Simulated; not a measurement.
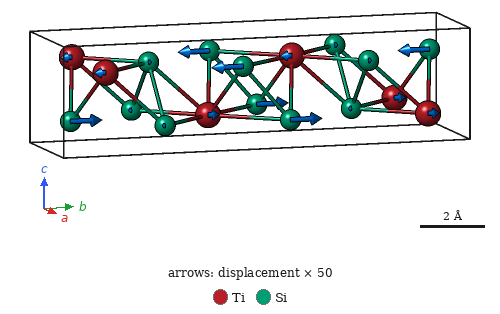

This is a relaxation of a crystal of TiSi2 (set up in Cmcm). The starting structure is drawn; blue arrows show the displacements (the part carried along by the change of the cell is left out), 50 times their true length.

Style: ball-and-stick. Shown: the conventional cell (2 times the calculation's cell), slightly off an axis. Lengths and directions refer to the drawn axes.

The run lets cell and atoms move.

All numbers below come from an electronic-structure code, Kohn-Sham DFT of a periodic cell, LDA, built-in PAW.

Input file:
```yaml
crystal:
  lattice:
    - [1.765105025, -6.759281535, 0.0]
    - [1.765105025, 6.759281535, 0.0]
    - [0.0, 0.0, 3.56517397]
  atoms:
    - { symbol: Ti, position: [0.10311808, 0.89688192, 0.25] }
    - { symbol: Ti, position: [0.89688192, 0.10311808, 0.75] }
    - { symbol: Si, position: [0.75031482, 0.24968518, 0.25] }
    - { symbol: Si, position: [0.24968518, 0.75031482, 0.75] }
    - { symbol: Si, position: [0.44174855, 0.55825145, 0.25] }
    - { symbol: Si, position: [0.55825145, 0.44174855, 0.75] }
hamiltonian:
  xc: lda
  pseudopotentials: { kind: paw }
kpoints:
  mp_grid: { grid: [8, 8, 8] }
scf:
  occupations: { method: fermi_dirac, width: 0.05 }
output:
  forces: true
  stress: true
  eigenvalues: true
  write_density: true
  write_potential: true
  elf: true
  volumetric_format: npy
relax:
  f_tol: 0.01
  max_steps: 40
  cell: { stress_tol: 0.05 }
```

Command:
```bash
dft run input.yaml --threads 2 --pin off --max-ram 5632MiB --backend cpu --events-out ev --progress --plain --runs-dir out
```

> Which element moves most?

Silicon: up to 0.021 Å, against 0.008 Å for titanium.

> Describe the change and its energy.

The largest moves relative to the cell, 0.021 Å, are those of Si atoms. By element the largest moves are Si 0.021 Å, Ti 0.008 Å. The volume changes by −4.1 %, with a 3.530 → 3.488 Å (−1.2 %), b 13.519 → 13.257 Å (−1.9 %), c 3.565 → 3.531 Å (−1.0 %). Near-neighbour distances that change, for instance: Si–Ti 2.581 → 2.545 Å, Si–Ti 2.806 → 2.770 Å, Si–Ti 2.665 → 2.630 Å, Si–Si 2.509 → 2.482 Å. The space group stays Cmcm (No. 63). After 3 accepted moves (4 points after the start) the energy has fallen by 10.4 meV per atom. The largest force component goes from 0.11 to 0.0042 eV/Å. Pressure: −5.39 GPa at the start and −0.02 GPa at the end. At 1 point the geometry stayed and the basis and grid were re-selected for the new cell (energy shift of 0.2 meV per atom at most each time). The run took 72 s on 2 threads of Intel(R) Xeon(R) Processor @ 2.50GHz (Skylake/Cascade Lake) (shared host), peak memory 0.53 GiB.
